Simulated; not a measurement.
```
Al Zn Ga N
1.0
    -6.33655    0.00000   -4.46314
     6.33655    0.00000   -4.46314
     0.00000   -6.33655    4.46314
Al Zn Ga N
8 1 7 16
Direct
  0.00068 0.75039 0.24958
  0.25110 0.00081 0.75042
  0.24890 0.49932 0.24971
  0.75039 0.00068 0.24958
  0.00081 0.25110 0.75042
  0.49919 0.74961 0.75029
  0.49932 0.24890 0.24971
  0.74961 0.49919 0.75029
  0.75000 0.75000 0.50000
  0.99952 0.99952 0.99731
  0.99779 0.50048 0.50000
  0.50048 0.99779 0.50000
  0.75000 0.25000 0.00000
  0.25000 0.75000 0.00000
  0.25000 0.25000 0.50000
  0.50221 0.50221 0.00269
  0.01434 0.75778 0.50000
  0.25526 0.00467 0.99917
  0.25488 0.50531 0.50000
  0.75778 0.01434 0.50000
  0.00467 0.25526 0.99917
  0.50550 0.75609 0.00083
  0.50531 0.25488 0.50000
  0.75609 0.50550 0.00083
  0.99469 0.99469 0.24957
  0.24512 0.24512 0.75043
  0.24474 0.74391 0.24942
  0.74391 0.24474 0.24942
  0.99450 0.49533 0.75058
  0.49533 0.99450 0.75058
  0.48566 0.48566 0.24344
  0.74222 0.74222 0.75656
```

Spin-polarised.

All numbers below come from an electronic-structure code, DFT PBE, scalar-relativistic, plane waves, PAW.

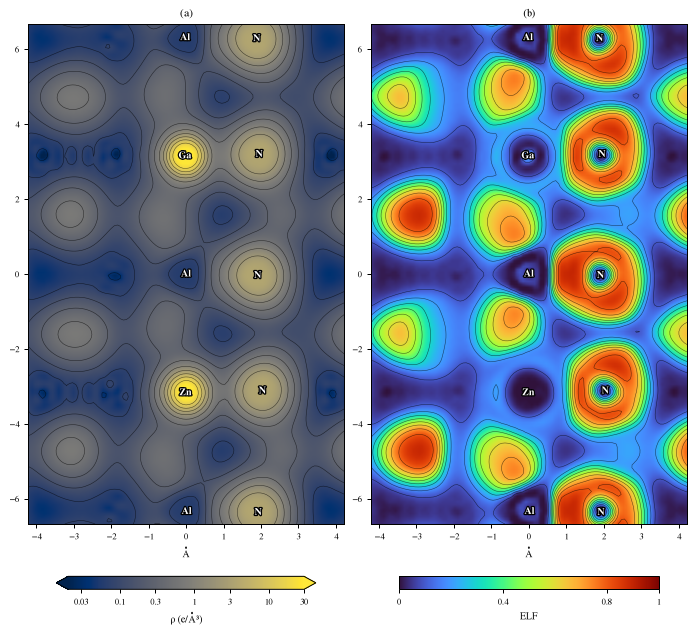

Al8ZnGa7N16 (cell with a defect). (a) valence pseudo-density; (b) electron localisation function on the (011) plane of the calculation cell.

What do the fields say about this system?

- Atoms in the plane: Al, Zn, Ga and N.
- Atoms just off the plane (Al, 0.9 Å away, Ga, 0.9 Å away and N, 0.9 Å away) can leave unmarked features too.
- Al–N (1.91 Å): the density is about 0.67 e/Å³ at the midpoint; the ELF peaks at about 0.90 between the atoms.
- Ga–N (1.96 Å): ρ is about 0.75 e/Å³ halfway; the ELF peaks at about 0.85 in the valence shell of N, 0.7 Å from its nucleus, and is about 0.45 at the midpoint.
- Zn–N (2.03 Å): ρ is about 0.6 e/Å³ halfway; the ELF peaks at about 0.85 in the valence shell of N, 0.6 Å from its nucleus, and is about 0.35 at the midpoint.
- The density dies away to nearly zero in the voids.

Metal or insulator at this level of theory?

It has no gap at the Fermi level at this level of theory.

Run time: a run of the PBE relaxation behind this (32 atoms in its input) needed 75 s of wall time on 4 threads of Arm Neoverse V1, with a peak memory of 1.3 GiB. Launch command: `dft run input.yaml --threads 4 --pin off --max-ram 6144MiB --backend cpu --events-out ev --progress --plain --runs-dir out`. The host was shared with other jobs. The program was a development build.
